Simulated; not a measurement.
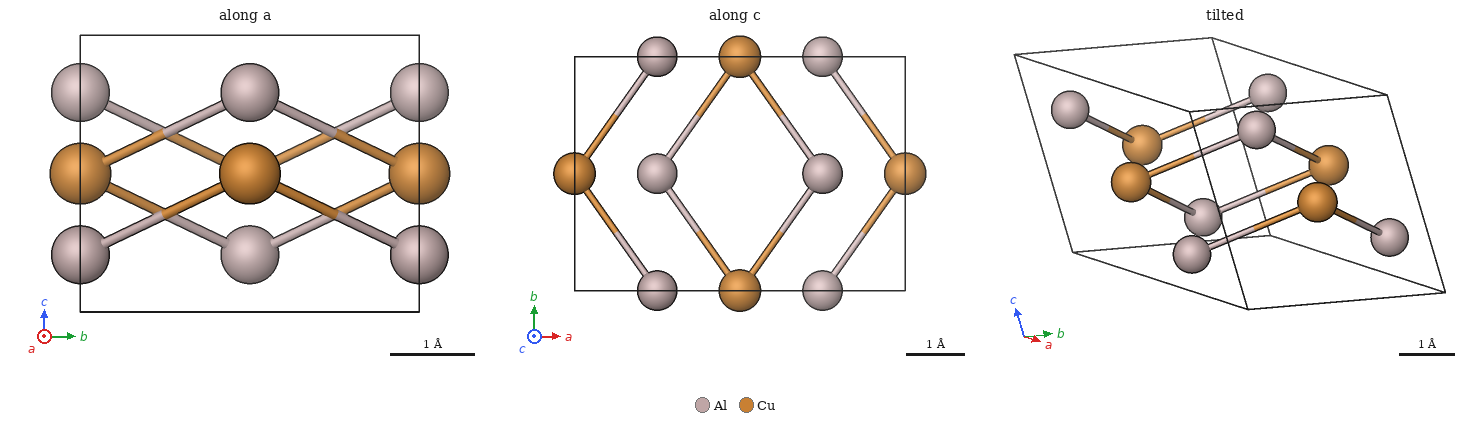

An orthographic ball-and-stick view of the structure, along the a axis, along the c axis and slightly off an axis. The conventional unit cell is drawn as a box.

### Determine the stoichiometry.

Al₂Cu. The cell holds 4 Al, 2 Cu, counting shared atoms by their share.

### To which lattice type does it belong?

Base-centred monoclinic.

### Give the space group.

C2/m (No. 12).

The cell started as a structure listed in the Materials Project. The cell was then strained or its atoms displaced on purpose. It went into a calculation with the program.

At this level of theory the run's own cell isn't at rest (force components up to 1.5 eV/Å), so its distances can differ from those at equilibrium, the more so the softer the solid.

Cost: the PBEsol single point behind this (3 atoms in its input) took 18 s of wall time on 2 threads of Arm Neoverse V2, with a peak memory of 0.89 GiB. The host was shared with other jobs. The program was a development build.
